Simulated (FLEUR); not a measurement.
## CuCl2: 5 runs along one coordinate

System: CuCl2 (P4/mmm, 3 atoms in the cell).
Method: Kohn-Sham DFT of a periodic cell, LDA, all-electron, no spin polarisation (FLEUR MaX-R8.1 (later development tree)).

The 5 runs differ only in the geometry, by an even scaling of the cell at fixed fractional positions. The structure derives from a Materials Project entry.

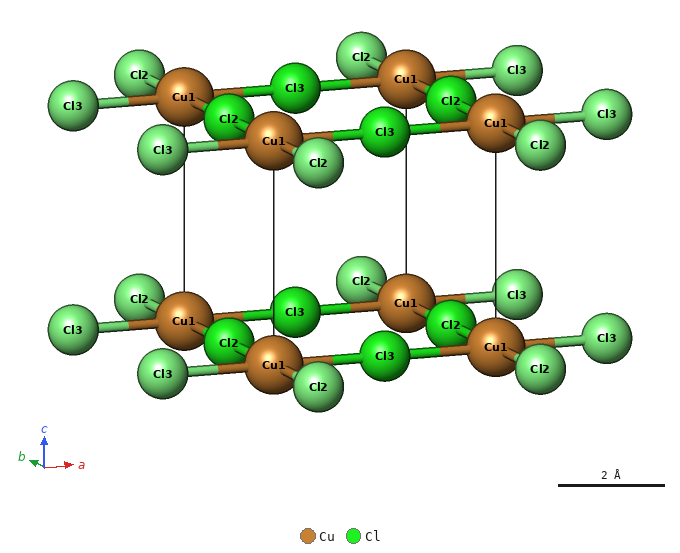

Figure 1. The structure of run 3 (ball-and-stick view of the cell of the calculation, seen slightly off an axis; neighbours outside the cell are drawn fainter; atoms are numbered from 1 in the order of the input). An atom can appear more than once, as a periodic image.

**Input of run 3**
```
<?xml version="1.0" encoding="UTF-8" standalone="no"?>
<fleurInput fleurInputVersion="0.39">
   <comment>
      CuCl2                                                                                               
   </comment>
   <calculationSetup>
      <cutoffs Kmax="5.44" Gmax="16.9" GmaxXC="16.9" numbands="0"/>
      <scfLoop itmax="60" minDistance="0.00001" maxIterBroyd="15" imix="Anderson" alpha="0.05" precondParam="0.0" spinf="2.0" sdNocoIR="T"/>
      <coreElectrons ctail="T" frcor="F" kcrel="0" coretail_lmax="0"/>
      <xcFunctional name="vwn" relativisticCorrections="F"/>
      <magnetism jspins="1"/>
      <soc l_soc="F" theta="0.0" phi="0.0" spav="F"/>
      <expertModes spex="0" secvar="F"/>
      <geometryOptimization l_f="F" forcealpha="1.0" forcemix="BFGS" epsdisp="0.00001" epsforce="0.00001"/>
      <ldaU l_linMix="F" mixParam="0.05" spinf="1.0"/>
   </calculationSetup>
   <cell>
      <bzIntegration valenceElectrons="33.0" mode="hist" fermiSmearingEnergy="0.00183747">
         <kPointListSelection listName="default-1"/>
         <!-- k-points included here -->
         <xi:include xmlns:xi="http://www.w3.org/2001/XInclude" href="kpts.xml"> </xi:include>
      </bzIntegration>
      <!-- symmetry operations included here -->
      <xi:include xmlns:xi="http://www.w3.org/2001/XInclude" href="sym.xml"> </xi:include>
      <bulkLattice scale="1.0000000000">
         <bravaisMatrix>
            <row-1>    8.5427866257207405     0.0000000000000000     0.0000000000000000</row-1>
            <row-2>    0.0000000000000000     8.5427866257207405     0.0000000000000000</row-2>
            <row-3>    0.0000000000000000     0.0000000000000000     8.1592931648989158</row-3>
         </bravaisMatrix>
      </bulkLattice>
   </cell>
   <atomSpecies>
      <species name="Copper (Cu)" element="Cu" atomicNumber="29">
         <mtSphere radius="2.04" gridPoints="695" logIncrement="0.018"/>
         <atomicCutoffs lmax="8" lnonsphr="8"/>
         <electronConfig flipSpins="F">
            <coreConfig>(1s1/2) (2s1/2) (2p1/2) (2p3/2)</coreConfig>
            <valenceConfig>(3s1/2) (3p1/2) (3p3/2) (4s1/2) (3d3/2) (3d5/2)</valenceConfig>
            <stateOccupation state="(4s1/2)" spinUp="0.500000" spinDown="0.500000"/>
         </electronConfig>
         <energyParameters s="4" p="4" d="3" f="4"/>
         <lo type="SCLO" l="0" n="3" eDeriv="0"/>
         <lo type="SCLO" l="1" n="3" eDeriv="0"/>
         <lo type="SCLO" l="1" n="3" eDeriv="1"/>
         <lo type="SCLO" l="2" n="3" eDeriv="2"/>
         <lo type="SCLO" l="3" n="4" eDeriv="2"/>
      </species>
      <species name="Chlorine (Cl)" element="Cl" atomicNumber="17">
         <mtSphere radius="1.8" gridPoints="613" logIncrement="0.019"/>
         <atomicCutoffs lmax="8" lnonsphr="8"/>
         <electronConfig flipSpins="F">
            <coreConfig>(1s1/2) (2s1/2) (2p1/2) (2p3/2)</coreConfig>
            <valenceConfig>(3s1/2) (3p1/2) (3p3/2)</valenceConfig>
            <stateOccupation state="(3p1/2)" spinUp="0.833333" spinDown="0.833333"/>
            <stateOccupation state="(3p3/2)" spinUp="1.666667" spinDown="1.666667"/>
         </electronConfig>
         <energyParameters s="3" p="3" d="3" f="4"/>
         <lo type="SCLO" l="0" n="3" eDeriv="2"/>
         <lo type="SCLO" l="1" n="3" eDeriv="2"/>
         <lo type="SCLO" l="2" n="3" eDeriv="2"/>
         <lo type="SCLO" l="3" n="4" eDeriv="2"/>
      </species>
   </atomSpecies>
   <atomGroups>
      <atomGroup species="Copper (Cu)">
         <relPos label="                   1">.0000000000 .0000000000 .0000000000</relPos>
         <force calculate="T" relaxXYZ="TTT"/>
      </atomGroup>
      <atomGroup species="Chlorine (Cl)">
         <relPos label="                   2">.0000000000 1.000/2.000 .0000000000</relPos>
         <relPos label="                   3">1.000/2.000 .0000000000 .0000000000</relPos>
         <force calculate="T" relaxXYZ="TTT"/>
      </atomGroup>
   </atomGroups>
   <output dos="F" band="F" slice="F">
      <checks vchk="F" cdinf="F"/>
      <bandDOS minEnergy="-.5*Htr" maxEnergy="0.5*Htr" sigma="0.015" storeEVData="T"/>
      <vacuumDOS vacdos="F" integ="F" star="F" nstars="0" locx1="0.0" locy1="0.0" locx2="0.0" locy2="0.0" nstm="0" tworkf="0.0"/>
      <unfoldingBand unfoldBand="F" supercellX="1" supercellY="1" supercellZ="1"/>
      <plotting iplot="0" polar="F">
         <plot TwoD="T" vec1="  1.0  0.0  0.0" vec2="  0.0  1.0  0.0" vec3="  0.0  0.0  1.0" zero="  0.0  0.0  0.0" file="plot"/>
      </plotting>
      <chargeDensitySlicing numkpt="0" minEigenval="0.0" maxEigenval="0.0" nnne="0" pallst="F"/>
      <specialOutput eonly="F"/>
      <moessbauerParams electricFieldGradient="T" isomerShift="T" coreHyperfine="T" valenceHyperfine="T"/>
      <magneticCircularDichroism mcd="F" energyLo="-10.0" energyUp="0.0"/>
   </output>
  <!-- We include the file relax.xml here to enable relaxations (see documentation) -->
  <xi:include xmlns:xi="http://www.w3.org/2001/XInclude" href="relax.xml"> <xi:fallback/> </xi:include>
</fleurInput>
```

Command:
```bash
inpgen -f crystal.txt -profile fastHighL; fleur_MPI
```

Lattice vectors (Å) and fractional positions of run 3:
```
   4.520648    0.000000    0.000000
   0.000000    4.520648    0.000000
   0.000000    0.000000    4.317712
Cu  0.000000  0.000000  0.000000
Cl  0.000000  0.500000  0.000000
Cl  0.500000  0.000000  0.000000
```

Run 4 has the same physical settings and fractional positions; its lattice vectors (Å) are:
```
   4.580137    0.000000    0.000000
   0.000000    4.580137    0.000000
   0.000000    0.000000    4.374531
```

**Results, with one run withheld**

| run | volume per atom (Å³) | free energy per atom, from the lowest run given (meV) |
| --- | --- | --- |
| 1 | 27.648 | 0.00 |
| 2 | 28.236 | 6.01 |
| 3 | 29.413 | 25.91 |
| 4 | 30.589 | ? |
| 5 | 31.177 | 71.00 |

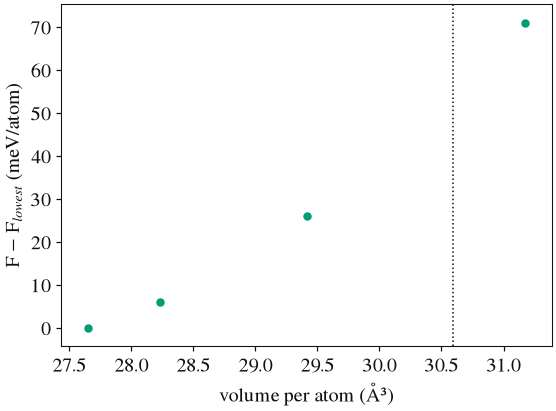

Figure 2. Free energy per atom of the runs given; the dotted line marks run 4.

Estimate the energy of run 4 from the others.

A quadratic polynomial in V^(−2/3) (the Birch–Murnaghan form), fitted to the 4 runs given, misses them by at most 0.05 meV per atom. With x = V^(−2/3) − 0.10578 Å⁻², it reads F = 19.079 − 7638.6 x + 6.4496e+05 x² (meV per atom). At run 4 it gives 54.20 meV per atom, and the run itself gives 54.28. The fit has no minimum inside this range.

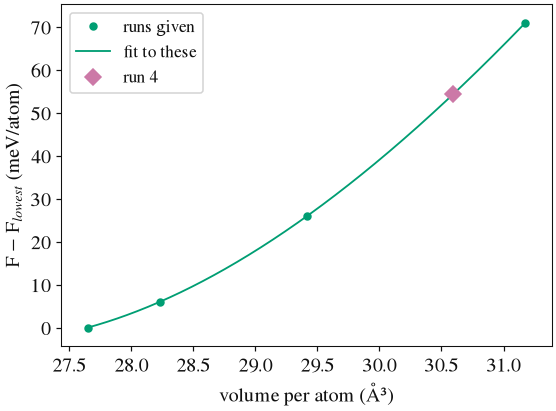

Figure 3. The fit and the withheld run.

**Output (run 4)**
```
Welcome to FLEUR        (www.flapw.de)
      MaX-Release 8.1          (www.max-centre.eu)

 ========== k-point set info ==========
 Selected k-point list: default-1
 k-point list type: mesh
 6 x 6 x 6
 Number of k points: 40

 ------------Calculation Setup---------------------------
 Number of MPI-tasks      :            1
 Number of PE/node        :            1
 Number of OMP-threads    :            1
 Most efficient MPI parallelization for:
           1           2           4           5           8          10          20          40
 Additional eigenvalue parallelization possible
 Number of basis functions:         1811
 Approximate size of matrices (H+S) per k-point:         0.049 GB
 --------------------------------------------------------

 Iteration:     1   Distance:      21.58214861 me/bohr^3

 Iteration:     2   Distance:      16.10283699 me/bohr^3

 Iteration:     3   Distance:       7.25597223 me/bohr^3

 Iteration:     4   Distance:       5.93531716 me/bohr^3

 Iteration:     5   Distance:       3.89670107 me/bohr^3

 Iteration:     6   Distance:       2.02772752 me/bohr^3

 Iteration:     7   Distance:       4.52929118 me/bohr^3

 Iteration:     8   Distance:       0.85912692 me/bohr^3

 Iteration:     9   Distance:       0.30841249 me/bohr^3

 Iteration:    10   Distance:       0.49329245 me/bohr^3

 Iteration:    11   Distance:       0.07247751 me/bohr^3

 Iteration:    12   Distance:       0.22529183 me/bohr^3

 Iteration:    13   Distance:       0.00566810 me/bohr^3

 Iteration:    14   Distance:       0.00317594 me/bohr^3

 Iteration:    15   Distance:       0.00123704 me/bohr^3

 Iteration:    16   Distance:       0.00064866 me/bohr^3

 Iteration:    17   Distance:       0.00030035 me/bohr^3

 Iteration:    18   Distance:       0.00007020 me/bohr^3

 Iteration:    19   Distance:       0.00001758 me/bohr^3

 Iteration:    20   Distance:       0.00000539 me/bohr^3

 ********************************************************************
 Run finished successfully
 Stop message:
   all done
 ********************************************************************
```

Notes: The run has no spin polarisation, so a magnetic state may lie lower.

Cost: 5 timed runs behind this (LDA equation of state; inputs of 3 atoms) took 14 to 23 min of wall time each (median 19 min), on one thread of Arm Neoverse V2. The hosts were shared, so the times are rough.
